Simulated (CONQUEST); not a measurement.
**AlN: 7 runs along one coordinate**

System: AlN (P6₃mc, 8 atoms in the cell).
Method: Kohn-Sham DFT of a periodic cell, PBEsol, PseudoDojo NC PBEsol, no spin polarisation (CONQUEST 1.3).

The 7 runs differ only in the geometry, by an even scaling of the cell at fixed fractional positions. The structure derives from an entry of the Crystallography Open Database.

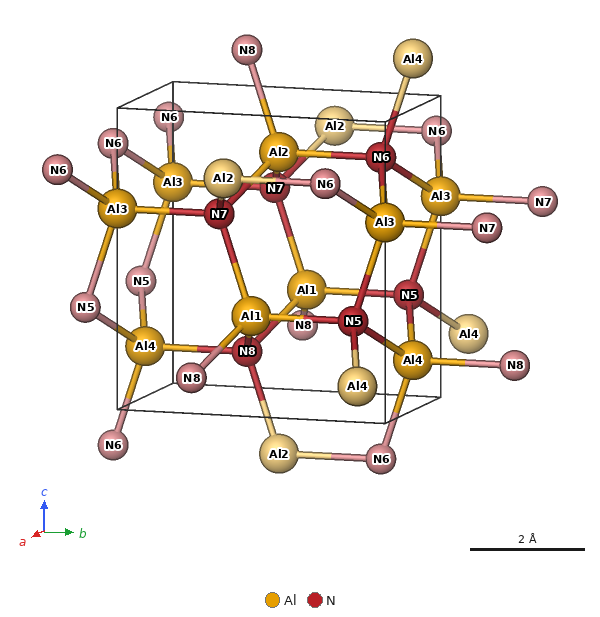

Figure 1. The structure of run 4 (ball-and-stick view of the cell of the calculation, seen slightly off an axis; neighbours outside the cell are drawn fainter; atoms are numbered from 1 in the order of the input). An atom can appear more than once, as a periodic image.

## Input of run 4
```
IO.Title AlN
IO.Coordinates coords.dat
IO.FractionalAtomicCoords T
IO.Iprint 2
IO.Iprint_init 1
General.NumberOfSpecies 2
General.PseudopotentialType hamann
AtomMove.TypeOfRun static
AtomMove.FullStress T
Grid.PointsAlongX 36
Grid.PointsAlongY 60
Grid.PointsAlongZ 60
DM.SolutionMethod diagon
Diag.MPMesh T
Diag.GammaCentred T
Diag.MPMeshX 9
Diag.MPMeshY 6
Diag.MPMeshZ 5
Diag.kT 0.00183747
minE.SCTolerance 1e-6
SC.MaxIters 100
IO.AtomChargeOutput T
%block ChemicalSpeciesLabel
1 26.980 Al
2 14.010 N
%endblock
```

Command:
```bash
OMP_NUM_THREADS=1 Conquest
```

Lattice vectors (Å) and fractional positions of run 4:
```
   3.113000    0.000000    0.000000
   0.000000    4.981000    0.000000
   0.000000    0.000000    5.391874
Al  0.000000  0.500000  0.333333
Al  0.500000  0.500000  0.833333
Al  0.000000  0.000000  0.666667
Al  0.500000  0.000000  0.166667
N   0.000000  0.880000  0.333333
N   0.500000  0.880000  0.833333
N   0.000000  0.380000  0.666667
N   0.500000  0.380000  0.166667
```

Run 6 has the same physical settings and fractional positions; its lattice vectors (Å) are:
```
   3.153965    0.000000    0.000000
   0.000000    5.046547    0.000000
   0.000000    0.000000    5.462828
```

## Results, with one run withheld

```tsv
run	volume per atom (Å³)	free energy per atom, from the lowest run given (meV)	pressure (GPa)	gap on the mesh (eV)
1	9.824	39.66	17.58	4.89
2	10.033	20.52	11.84	4.72
3	10.242	8.09	7.24	4.52
4	10.451	1.44	3.04	4.33
5	10.660	0.00	−0.89	4.15
6	10.869	?	?	?
7	11.078	11.95	−8.06	3.80
```

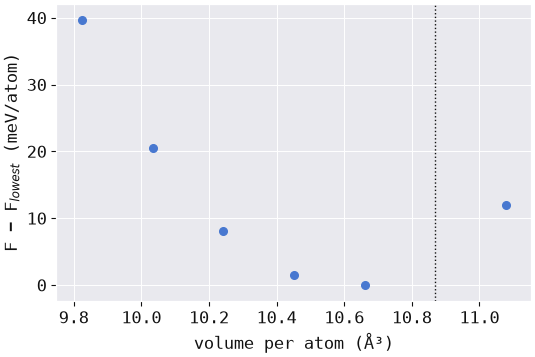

Figure 2. Free energy per atom of the runs given; the dotted line marks run 6.

What should run 6 give?

A cubic polynomial in V^(−2/3) (the Birch–Murnaghan form), fitted to the 6 runs given, misses them by at most 0.09 meV per atom. With x = V^(−2/3) − 0.21032 Å⁻², it reads F = 3.3517 + 2154.8 x + 3.3683e+05 x² − 4.5276e+05 x³ (meV per atom). At run 6 it gives 3.74 meV per atom, and the run itself gives 3.54. The slope of the fit gives a pressure −dF/dV of −4.60 GPa there, and the run prints −4.59 GPa. The fit has its minimum at 10.607 Å³ per atom, where V d²F/dV² gives 197 GPa. Cell shape and fractional positions are held, so this is the stiffness under even scaling; the relaxed bulk modulus wasn't computed. The gap on the mesh goes, without turning, from 4.89 eV in run 1 to 3.80 eV in run 7; run 6 has 3.97 eV. These are gaps of this functional on this mesh, which can miss the band edges; they aren't the measured gap.

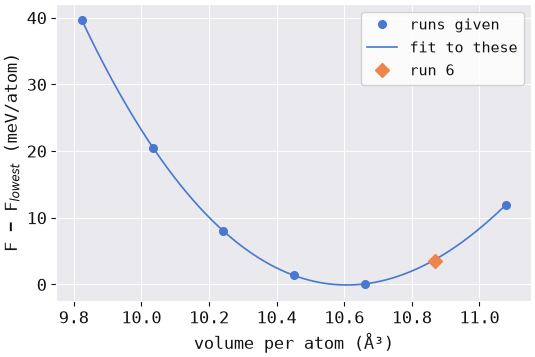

Figure 3. The fit and the withheld run.

## Some lines of the output (run 6)
```
[...]
      Using Fermi-Dirac smearing
          DFT Total Energy                 :       -50.555694578278896 Ha
          DFT Total Energy                 :       -50.942811663401130 Ha
          DFT Total Energy                 :       -51.002673864859943 Ha
          DFT Total Energy                 :       -51.002946416002594 Ha
          DFT Total Energy                 :       -51.002946700352794 Ha
          DFT Total Energy                 :       -51.002946708087727 Ha
      |* DFT total energy        =       -51.002946708087727 Ha
    force: Average pressure:     -4.59017508 GPa
```

Notes: With a small basis of atomic orbitals these values can differ much from converged plane-wave results.

Run times: 7 timed runs behind this (PBEsol equation of state) needed 2.3 to 2.6 min of wall time each (median 2.5 min), on one thread of Intel Xeon Platinum 8488C (Sapphire Rapids). The hosts were shared with other jobs, which can slow a run.
